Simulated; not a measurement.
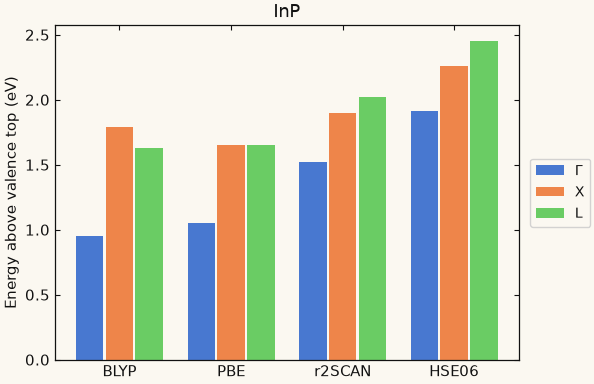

Lowest conduction level at each named k point, counted from the valence-band top at Γ, by several methods on one cell of zincblende InP, space group F-43m (No. 216), 2 atoms in the primitive cell, volume scaled by a factor 0.94; cubic a = 5.741 Å. All runs are without spin-orbit coupling and carry no moments. The cell is at 9 GPa in PBE.

| method | program | Γ (eV) | X (eV) | L (eV) |
| --- | --- | --- | --- | --- |
| BLYP | unnamed code | 0.95 | 1.79 | 1.63 |
| PBE | unnamed code | 1.05 | 1.65 | 1.65 |
| r2SCAN | unnamed code | 1.52 | 1.90 | 2.02 |
| HSE06 | unnamed code | 1.91 | 2.26 | 2.45 |

**One method is left out: r2SCAN50. Predict its row. It was run as: r2SCAN50, built-in PAW, 4×4×4 k mesh, 500 eV cutoff, Fermi-Dirac smearing of 0.05 eV.**

Exact exchange opens the gap over the semilocal values shown, the highest of which is 1.52 eV (r2SCAN) at Γ. r2SCAN50 gives 4.24 eV at Γ, 4.32 eV at X and 4.72 eV at L, which is +3.19 eV from PBE at Γ.

**Does r2SCAN50 shift these levels rigidly from PBE?**

The shifts are +3.19 eV at Γ, +2.67 eV at X and +3.07 eV at L, and at points that aren't plotted +3.02 eV (W): over the named points that both runs hold, a spread of 0.52 eV on a mean of 2.99 eV, so one shift doesn't describe them.

**How do the methods rank at Γ?**

From low to high: BLYP 0.95, PBE 1.05, r2SCAN 1.52, HSE06 1.91, r2SCAN50 4.24 eV.

Settings. BLYP: BLYP with D3(BJ) dispersion, built-in PAW, 8×8×8 k mesh, 420 eV cutoff, Fermi-Dirac smearing of 0.05 eV. PBE: built-in PAW, 8×8×8 k mesh, 420 eV cutoff, Fermi-Dirac smearing of 0.05 eV. r2SCAN: built-in PAW, 8×8×8 k mesh, 500 eV cutoff, Fermi-Dirac smearing of 0.05 eV. HSE06: built-in PAW, 4×4×4 k mesh, 420 eV cutoff, Fermi-Dirac smearing of 0.05 eV.

These are five of the 34 methods that were run on this cell. Runs that lie over 0.07 eV from the median of the programs for their method weren't drawn. Spin-orbit coupling is left out, which matters for In. BLYP, r2SCAN, HSE06 and r2SCAN50: the PAW data sets were made with another functional. LDA, GGA and most meta-GGA functionals understate gaps. HSE06 and r2SCAN50: the k mesh is coarse, so the values aren't converged, least of all with exact exchange.

Wall-clock times with 2 atoms in the input: BLYP+D3(BJ) single point, 1.1 s on 2 threads; PBE single point, 1.4 s on one thread; r2SCAN single point, 2.9 s on one thread; HSE06 single point, 8.2 s on 2 threads; r2SCAN50 single point, 12 s on 2 threads. They ran on various Arm Neoverse and Intel Xeon processors. Launch command of the longest: `dft run input.yaml --threads 2 --pin off --max-ram 5632MiB --backend cpu --events-out ev --progress --plain --runs-dir out`. Each time covers all that its run computed. The hosts were shared with other jobs. The program was a development build.
